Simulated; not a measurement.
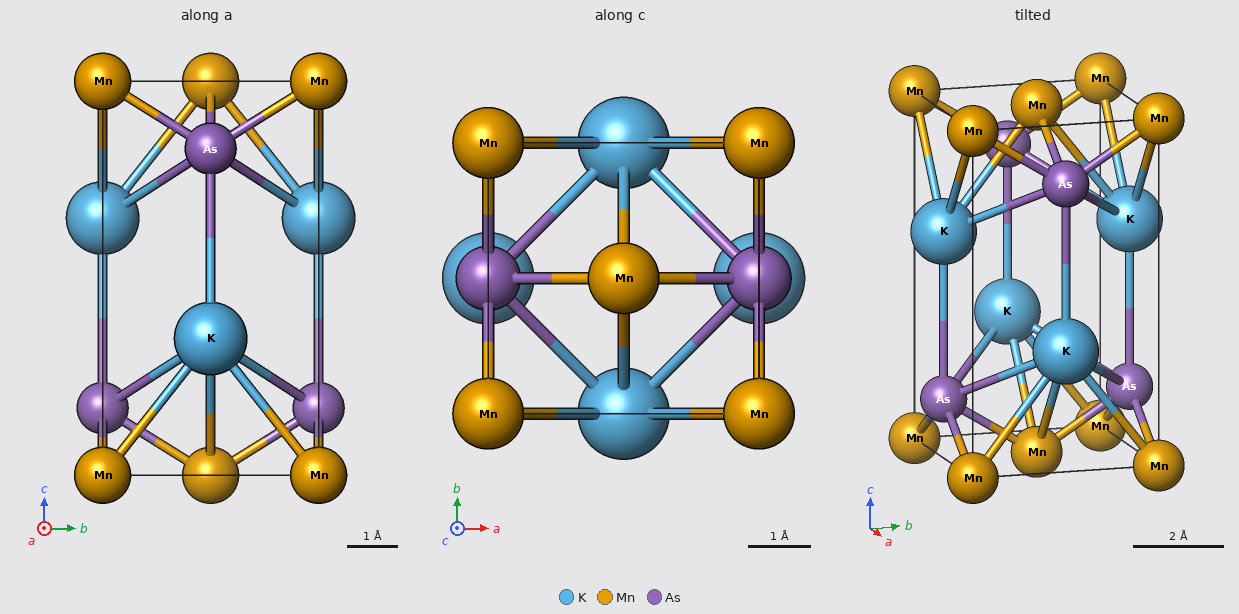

Ball-and-stick drawing of the structure, looking along the a axis, along the c axis and slightly off an axis. One conventional unit cell is framed, with atoms on its boundary repeated.

What composition does the cell have?

Answer. KMnAs. The cell holds 2 K, 2 Mn, 2 As, counting shared atoms by their share.

Lattice type?

Answer. Primitive tetragonal.

Space group?

Answer. P4/nmm (No. 129), with K on 2c, Mn on 2a and As on 2c.

Structure type?

Answer. PbFCl type.

The starting point was a structure listed in the Materials Project. Earlier steps of the study may have refined or changed the cell and positions. It went into a calculation with the program.

Timing: the PBEsol single point behind this (6 atoms in its input) took 84 s of wall time on one thread of Arm Neoverse V2, with a peak memory of 0.86 GiB. The host was shared, and the program was a development build.
